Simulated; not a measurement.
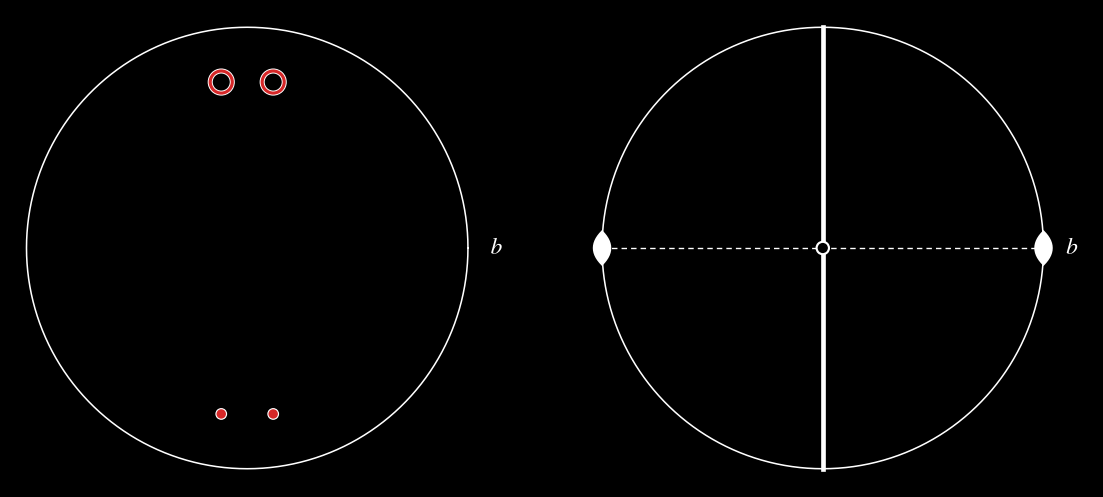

Stereographic projection: filled dots lie in the upper hemisphere, open rings in the lower; heavy lines are mirror planes (a heavy rim: a mirror in the plane of the page); lens, triangle, square and hexagon are 2-, 3-, 4- and 6-fold axes, a lens in an open square is −4, a triangle in an open hexagon −6; thin dashed diameters join the ends of axes that lie in the page; a small open circle marks inversion. The c axis points at the viewer. Left: one general form; right: the symmetry elements. Computed from the symmetry operations of a computed or model structure of composition ZrO2.

### Name the crystal class.

2/m (C2h), order 4, monoclinic system: one twofold axis, one mirror plane, an inversion centre.

### Can such a crystal be piezoelectric, pyroelectric or chiral?

It is centrosymmetric, so neither piezoelectric nor pyroelectric; it is not chiral.

Time and hardware: the PBE relaxation behind this (12 atoms in its input) took 38 s of wall time on one NVIDIA H100 GPU, with 2 threads of AMD EPYC 7R13 (Zen 3). The host was shared, and the program was a development build.
